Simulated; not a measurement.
System: TlCrTe₂, space group P-3m1 (No. 164).

The given structure:
```xyz
4
Lattice="4.1092 0.0000 0.0000 -2.0546 3.5587 0.0000 0.0000 0.0000 7.9513" Properties=species:S:1:pos:R:3 pbc="T T T"
Cr    0.0000    0.0000    3.9756
Te    2.0546    1.1862    5.4098
Te    0.0000    2.3725    2.5415
Tl    0.0000    0.0000    0.0000
```

One of the inputs:
```
crystal:
  lattice:
    - [4.1092172272, 0.0, 0.0]
    - [-2.0546086136, 3.5586865084, 0.0]
    - [0.0, 0.0, 7.9512680719]
  atoms:
    - { symbol: Cr, position: [0.0, 0.0, 0.5] }
    - { symbol: Te, position: [0.6666666667, 0.3333333333, 0.6803691504] }
    - { symbol: Te, position: [0.3333333333, 0.6666666667, 0.3196308496] }
    - { symbol: Tl, position: [0.0, 0.0, 0.0] }
basis:
  ecutwfc: 420
  ecutrho_ratio: 4
kpoints:
  mp_grid: { grid: [10, 10, 4] }
hamiltonian:
  xc: pbe
scf:
  occupations: { method: gaussian, width: 0.05 }
output:
  forces: true
  stress: true
  eigenvalues: true
```

Launched with:
```bash
dft run input.yaml --threads 4 --pin off --max-ram 9216MiB --backend cpu --events-out ev --progress --plain --runs-dir out
```

Method: plane-wave density functional theory, PAW datasets, Gaussian smearing 0.05 eV: magnetic starts at the geometry given; energies counted from the first row's state on a like mesh; signs (u up, d down) over the magnetic atoms in order. Level: PBE, collinear spin, no spin-orbit coupling.

- PAW set: soft_2
- wave cutoff: 420 eV
- k mesh of first row: 10×10×4

Key: 1 = ferromagnetic (signs u); 2 = no spin polarisation; 3 = small parallel starting moments (signs u).

Describe the result: the energy relative to the first start of each magnetic start.

Among these starts the lowest are no. 1 and no. 3, which are equal within what the calculation resolves; no. 2 is 362 meV/atom higher. In rising order: no. 1 (0), no. 3 (0), no. 2 (362), in meV/atom. The largest moment, in μB, is 3.078 for no. 1, 0.000 for no. 2 and 3.078 for no. 3. The pressure, in GPa, is 0.17 for no. 1, −3.55 for no. 2 and 0.17 for no. 3.

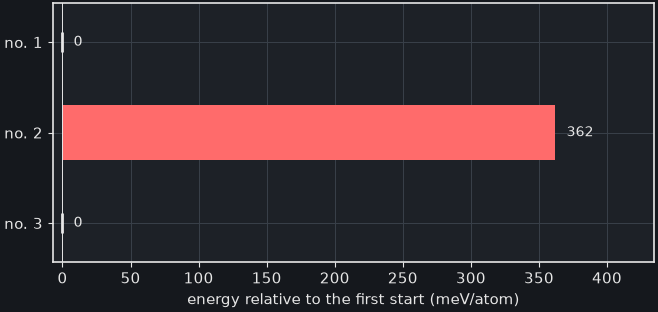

Wall-clock times with 4 atoms in the input, where recorded: PBE single point (2 runs), 2.5 to 8.1 s each; PBE fixed-volume relaxation, 25 s. They ran on 4 threads of Arm Neoverse V2. This isn't a like-for-like benchmark. The hosts were shared with other jobs. The program was a development build.
